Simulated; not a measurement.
```
Pt S
1.0
     3.54789    0.00000    0.00000
    -1.77394    3.07256    0.00000
     0.00000    0.00000    5.61101
Pt S
1 2
Cartesian
  0.0000 0.0000 0.0000
  0.0000 2.0484 1.2336
  1.7740 1.0242 4.3774
```

Space group P-3m1.

These are results of DFT, r2SCAN, PAW with the program's default frozen-core files, scalar-relativistic; relaxation of cell and atoms, not measurements.

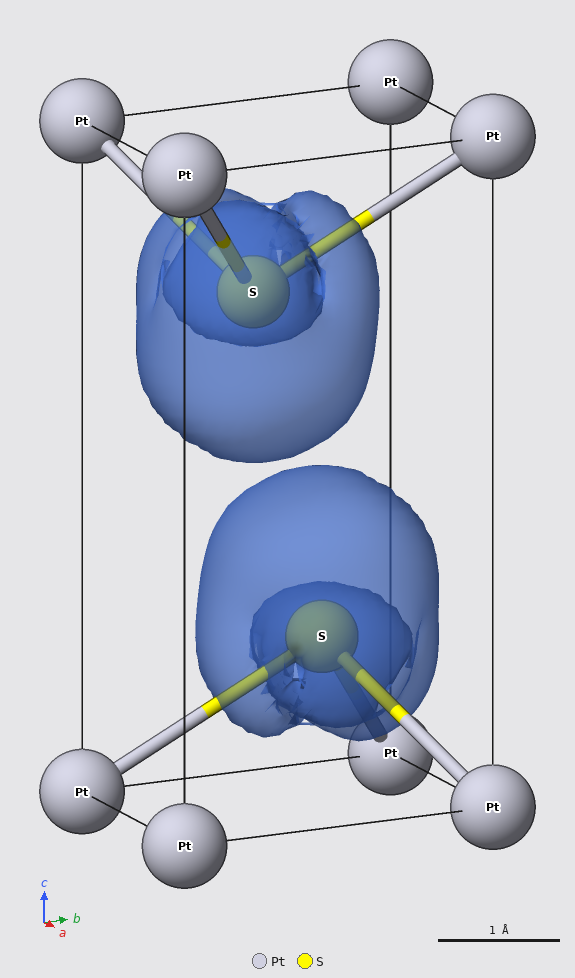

PtS₂. Isosurface of the electron localisation function at 0.75 (blue), seen slightly off an axis. Only the valence region is drawn (cores and ρ < 0.01 e/Å³ removed). Sticks mark near contacts.

**Identify the bonds, lone pairs and shells in this picture.**

At this value the surface marks out two regions wrapped around S (the valence shell of each), counted in one cell of 3 atoms. Regions shared between cells count once. Profiles from the grid: Pt–S (2.39 Å): the ELF peaks at about 0.90 in the valence shell of S, 0.8 Å from its nucleus, and is about 0.50 at the midpoint.

Run time: the r2SCAN relaxation behind this (3 atoms in its input) took 2.2 min of wall time on one thread of Intel Xeon Platinum 8259CL (Skylake/Cascade Lake), with a peak memory of 0.67 GiB. The host was shared with other jobs. The program was a development build.
